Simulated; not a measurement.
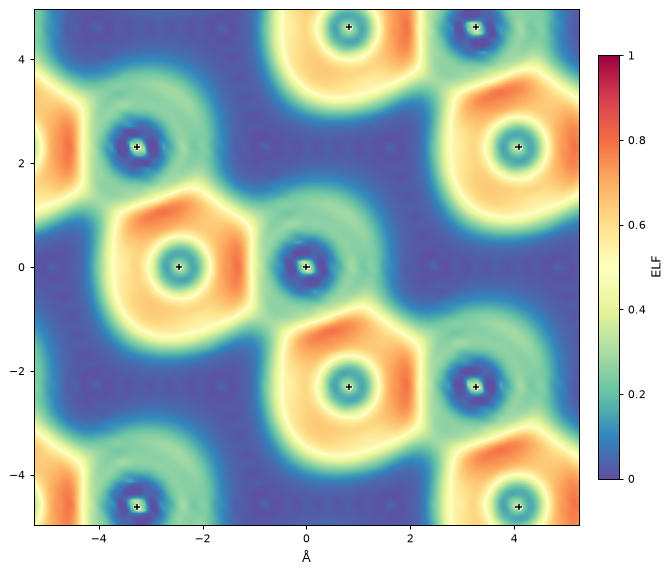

The ELF on a plane through atoms (crosses mark nuclei in the plane).

Method: DFT PBEsol, scalar-relativistic, plane waves, PAW.

Candidates:
A. InGaAs2, a = 4.14 Å, b = 4.14 Å, c = 5.90 Å, α = 90.00°, β = 90.00°, γ = 90.00°. Space group P-4m2; a cell that goes back to a database of computed crystals (as listed there, or changed since), not necessarily the ambient phase.
B. GaAs, a = 9.80 Å, b = 9.80 Å, c = 9.80 Å, α = 109.47°, β = 109.47°, γ = 109.47°. Space group F-43m; a cell that goes back to a database of computed crystals (as listed there, or changed since), not necessarily the ambient phase.
C. Pt (slab), a = 2.79 Å, b = 2.79 Å, c = 24.10 Å, α = 90.00°, β = 90.00°, γ = 120.00°. 

**Which candidate gave the map?**

Candidate B: GaAs on the (100) plane of the calculation cell, which holds Ga and As. Ga–As (2.45 Å): the ELF peaks at about 0.80 between the atoms: a shared electron pair.

Time and hardware: 3 timed runs behind this (inputs of 4 to 32 atoms) took 36 s to 3.7 min of wall time each, on 1 to 4 threads of Arm Neoverse V1 or Intel Xeon at 2.7 GHz. The hosts were shared, so the times are rough. The program was a development build.
